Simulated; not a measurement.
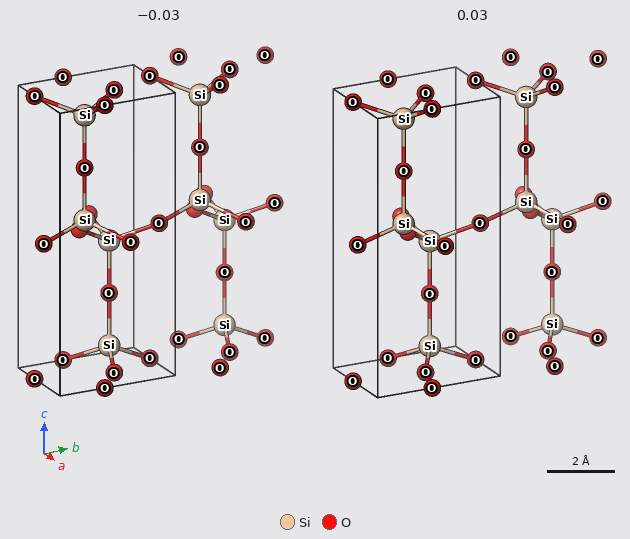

A crystal of SiO$_{2}$ (set up in P6_322), under biaxial strain in the a–b plane (c and atoms relaxed), with energies (extrapolated to zero smearing) counted from the relaxed crystal, which is the row at zero. The picture shows the first and the last member. Style: ball-and-stick. Shown: the cell of the calculation, repeated 1 × 2 × 1 with one cell outlined, slightly off an axis.

Computed with an electronic-structure code: DFT r2SCAN, scalar-relativistic, plane waves, PAW. Set-up: plane-wave cutoff 500 eV; k-point mesh 6 × 6 × 4; occupations gaussian; smearing width 0.02 eV; no spin polarisation; force threshold 0.008 eV/Å.

```tsv
strain	energy (meV/atom)	a (Å)	c (Å)	band gap (eV)
−0.03	5.85	4.885	8.623	6.24
−0.015	?	?	?	?
0.0	0.00	5.036	8.565	6.17
0.015	1.30	5.112	8.539	6.13
0.03	5.13	5.187	8.515	6.08
```

One row is withheld. What does the calculation give there?

A parabola through three neighbouring rows (−0.03, 0.0, 0.015) gives, with Lagrange weights, (0.3333)(5.85) + (1.0000)(0.00) + (−0.3333)(1.30) = 1.52 meV/atom. The calculation gives 1.40 meV/atom (a = 4.961 Å, c = 8.593 Å). The estimate is 0.12 meV/atom too high. For the gap a parabola through the rows −0.03, 0.0, 0.015 gives 6.21 eV, and the calculation 6.21 eV (semilocal gaps, lower than measured ones as a rule).

The whole series:

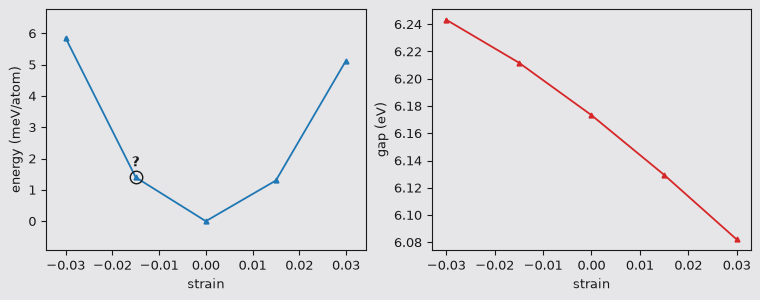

Whether another phase lies lower wasn't checked.

Wall-clock times with 12 atoms in the input, where recorded: r2SCAN single point, 15 s on 2 threads of Arm Neoverse V1; r2SCAN cell relaxation (4 runs), 88 s to 1.8 min each on 2 threads of Arm Neoverse V2. Launch command: `dft run input.yaml --threads 2 --pin off --max-ram 5120MiB --backend cpu --events-out ev --progress --plain --runs-dir out`. Each time covers all that its run computed. The hosts were shared, and the program was a development build.
